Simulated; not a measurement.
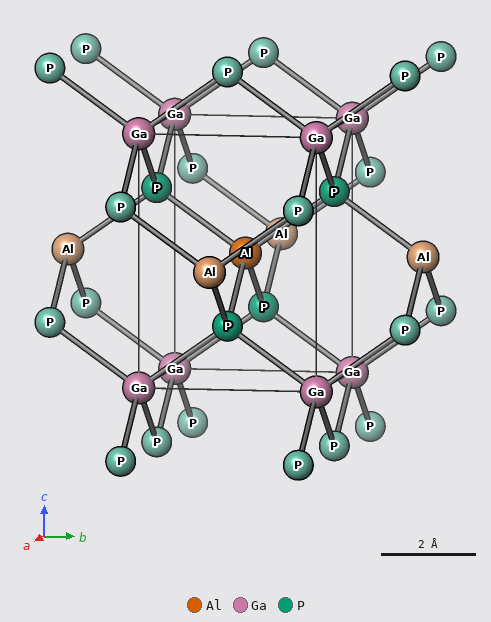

Figure 1. The structure (ball-and-stick view of the cell of the calculation, seen slightly off an axis; neighbours outside the cell are drawn fainter). An atom can appear more than once, as a periodic image.

Single-point calculation of AlGaP$_{2}$

The run: single-point calculation of AlGaP$_{2}$ (P-4m2, 4 atoms in the cell). Method and program: DFT PBE, scalar-relativistic, plane waves, PAW, PAW set soft_1, no spin polarisation.

The structure derives from a Materials Project entry.

### Output
```
Engine: dft, aarch64-unknown-linux-gnu
Pseudopotentials: kind: paw
Pseudopotential: Al, paw, valence charge 3, recommended cutoff 420 eV (normal), [file]
Pseudopotential: Ga, paw, valence charge 13, recommended cutoff 420 eV (normal), [file]
Pseudopotential: P, paw, valence charge 5, recommended cutoff 420 eV (normal), [file]
Functional definition: PBE
  parameter kappa = 0.804
  parameter beta = 0.06672455060314922
  exchange = pbe_x(kappa = kappa, mu = beta*pi^2/3)
  correlation = pbe_c(beta = beta)
Crystal: 4 atoms, lattice volume = 81.518 Å³
Basis set: ecut = 420 eV, 1611 PW (Γ), exchange–correlation on 54×54×80 points (8 copies of the dense FFT grid, shifted against one another)
Bands: 17, of which v1, the nominal top of the filled ones, is band 13 counted from 1 (12 counted from 0)
Symmetry: 8 space group operations
Space group: P-4m2 (ITA 115), of the structure as read, at distance tolerance 4.3e-5 Å
k-points: 30 of 144 (time reversal used)
Non-local potential: Al, projectors of the file, l = 0: 2, l = 1: 2, l = 2: 1
Non-local potential: Ga, projectors of the file, l = 0: 2, l = 1: 2, l = 2: 3, l = 3: 1
Non-local potential: P, projectors of the file, l = 0: 2, l = 1: 2, l = 2: 1
PAW form: soft (Blöchl's): semilocal exchange-correlation on the pseudo side does not see the compensation charge
PAW one-centre angular grid: Al, 110 points (default); XC on 64 Gauss nodes
PAW one-centre angular grid: Ga, 590 points (default); XC on 64 Gauss nodes
PAW one-centre angular grid: P, 110 points (default); XC on 64 Gauss nodes
Initial density: superposition of atomic densities (chi_scale 0.1, normalization cell, long waves kept (reshape's long-wave potential 0.01 eV rms))
Initial wavefunctions: pseudopotential atomic-orbital guess
Functional: x = pbe(κ = 0.804, μ = 0.2195149727645171), c = pbe(β = 0.06672455060314922)
SCF iter   1: F=—  HF=-5834.409671 eV  |F-HF|=—  |Δ(HF+E_count)|=         —  Δρ=4.72e-2  dr2=1.76e0  ethr=3.10e-3  ⟨swp⟩=6.9  Hψ=3201  notcnv=0
preconditioner: auto → none  [insulator: Δε(μ)=2.066 eV  Ē_g=12.281 eV  σ=0.100 eV  W_gap=1.00  n_scr=14 (ndim 8)  ℏωp=21.0 eV  f_vac=0.000  D(μ)=0.00/eV (n_scr^D=0)  ε∞_Penn≈3.9]
SCF iter   2: F=—  HF=-5834.006120 eV  |F-HF|=—  |Δ(HF+E_count)|=   4.04e-1  Δρ=2.05e-2  dr2=2.12e-1  ethr=3.10e-3  ⟨swp⟩=2.9  Hψ=1136  notcnv=0
SCF iter   3: F=—  HF=-5833.984110 eV  |F-HF|=—  |Δ(HF+E_count)|=   2.20e-2  Δρ=5.95e-3  dr2=2.94e-2  ethr=8.14e-4  ⟨swp⟩=2.9  Hψ=969  notcnv=0
SCF iter   4: F=—  HF=-5833.980322 eV  |F-HF|=—  |Δ(HF+E_count)|=   3.79e-3  Δρ=2.28e-3  dr2=7.69e-3  ethr=1.13e-4  ⟨swp⟩=2.0  Hψ=1014  notcnv=0
SCF iter   5: F=—  HF=-5833.977753 eV  |F-HF|=—  |Δ(HF+E_count)|=   2.57e-3  Δρ=4.95e-4  dr2=1.27e-4  ethr=2.96e-5  ⟨swp⟩=2.0  Hψ=913  notcnv=0
SCF iter   6: F=—  HF=-5833.977785 eV  |F-HF|=—  |Δ(HF+E_count)|=   3.29e-5  Δρ=1.35e-4  dr2=1.65e-5  ethr=4.89e-7  ⟨swp⟩=2.0  Hψ=900  notcnv=0
SCF iter   7: F=—  HF=-5833.977752 eV  |F-HF|=—  |Δ(HF+E_count)|=   3.36e-5  Δρ=3.77e-5  dr2=7.27e-7  ethr=6.35e-8  ⟨swp⟩=2.0  Hψ=900  notcnv=0
SCF iter   8: F=-5833.977753 eV  HF=-5833.977753 eV  |F-HF|=1.36e-8  |Δ(HF+E_count)|=   9.91e-7  Δρ=6.87e-6  dr2=6.61e-8  ethr=3.85e-10  ⟨swp⟩=8.4  Hψ=2893  notcnv=0
SCF 1 converged in 8 iterations: F = -5833.977753 eV  dr2 = 6.61e-8
  greatest PAW one-centre occupation: 0.994 electrons in one spin orbital (limit 2), on the Ga atom at site 1 (counted from 0), in its partial waves of l = 2
SCF converged after 8 iterations
Free energy (F): -5833.977753 eV
Harris-Foulkes:  -5833.977753 eV  (|F-HF|=1.36e-8)
Internal energy: -5833.977753 eV  (E = F + TS)
E sigma→0 (E₀):  -5833.977753 eV
Fermi energy:    6.810638 eV
--- Per-component energies (eV) ---
  E_band       = -62.878280
  E_kinetic    = 272.834344
  E_local      = -2056.761283  (includes V_loc(G=0)·N_el)
  E_nonlocal   = -17.370913
  E_hartree    = 1186.655780
  E_xc         = -247.184293
  E_vxc        = -207.613990  (∫ρ·V_xc dr)
  E_paw        = -3578.156581  (= ΣΔE_a)
  E_vpaw       = -427.267287  (= ΣTr[D̂ρ^β])
  E_aug_tail   = -0.000203  (compensation charges beyond the density's cutoff)
  E_ewald      = -1393.994603
  E_smearing   = -0.000000  (= −TS)
  E_closure    = -0.000000  (closes the sum)
  Σ components = -5833.977753   (vs F -5833.977753, Δ=0.00e0)
--- Forces (eV/Å), atoms counted from 1 ---
  atom   1  Al    -0.00000000     0.00000000     0.00000000
  atom   2  Ga    -0.00000000     0.00000000     0.00000000
  atom   3  P      0.00000000     0.00000000     0.05705094
  atom   4  P      0.00000000     0.00000000    -0.05705094
  max |Σ_I F_I| component: 3.99e-17 eV/Å
--- Stress (GPa, compression-positive) ---
        2.082676       0.000000      -0.000000
        0.000000       2.082676       0.000000
       -0.000000       0.000000       2.045329
  P = ⅓ Tr σ = 2.0702 GPa (20.702 kbar)
--- Band table (eV; the first three rows and the last of 30) ---
  k-point 0: bands = ["-8.3742", "-8.2873", "-8.2873", "-8.2404", "-8.2094", "-5.9748", "-3.3233", "0.0050", "3.6146", "3.6146", "5.9550", "5.9972", "5.9972", "7.6835", "7.8554", "8.8309", "10.2206"]
  k-point 1: bands = ["-8.3767", "-8.2876", "-8.2876", "-8.2395", "-8.2094", "-5.7341", "-3.9732", "0.9172", "3.8470", "3.8470", "4.7069", "5.4517", "5.4517", "7.7655", "8.6420", "9.5328", "9.9227"]
  k-point 2: bands = ["-8.3791", "-8.2879", "-8.2879", "-8.2388", "-8.2094", "-5.2009", "-4.8082", "2.3581", "3.1270", "4.3956", "4.3956", "4.6526", "4.6526", "8.3027", "8.6823", "9.9134", "9.9472"]
  k-point 29: bands = ["-8.3481", "-8.3481", "-8.2540", "-8.2397", "-8.2148", "-3.2612", "-3.2612", "-0.2728", "0.8448", "2.5464", "2.7584", "2.9074", "2.9074", "10.4932", "10.4932", "11.1117", "11.6945"]
```

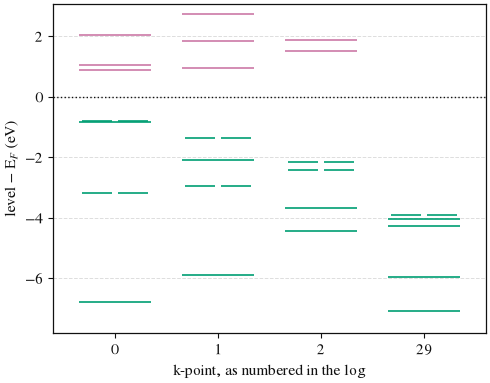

Figure 2. Kohn–Sham levels near the Fermi level (dotted) at the few k-points that the log prints; levels within 0.02 eV of each other stand side by side. Among these points the highest filled and lowest empty levels are 1.69 eV apart; the gap on the full mesh, 1.63 eV, has an edge at a point that isn't printed.

This output came from the following input.

### Input
```yaml
crystal:
  lattice:
    - [3.86549234, 0.0, 0.0]
    - [0.0, 3.86549234, 0.0]
    - [0.0, 0.0, 5.45560781]
  atoms:
    - { symbol: Al, position: [0.5, 0.5, 0.5] }
    - { symbol: Ga, position: [0.0, 0.0, 0.0] }
    - { symbol: P, position: [0.0, 0.5, 0.2503912] }
    - { symbol: P, position: [0.5, 0.0, 0.7496088] }
basis:
  ecutwfc: 420
kpoints:
  mp_grid: { grid: [6, 6, 4] }
hamiltonian:
  xc: pbe
  pseudopotentials: { kind: paw, paw: { folder: soft_1 } }
scf:
  occupations: { method: gaussian, width: 0.1 }
output:
  forces: true
  stress: true
  eigenvalues: true
```

Run as:
```bash
dft run input.yaml --threads 2 --pin off --max-ram 4096MiB --backend cpu --events-out ev --progress --plain --runs-dir out
```

### Results in brief

- outcome: converged
- space group (tolerance 0.01 Å): P-4m2 (115)
- electrons treated: 26
- free energy: −5833.9778 eV
- Fermi energy: 6.811 eV
- gap on the k-point mesh: 1.63 eV
- pressure: 2.07 GPa
- largest force (length of the vector): 0.057 eV/Å
- hardware: 2 threads of Arm Neoverse N1, 98 GiB of memory available, shared host
- wall time: 4.7 s (CPU time 8.8 s)
- peak memory: 0.36 GiB
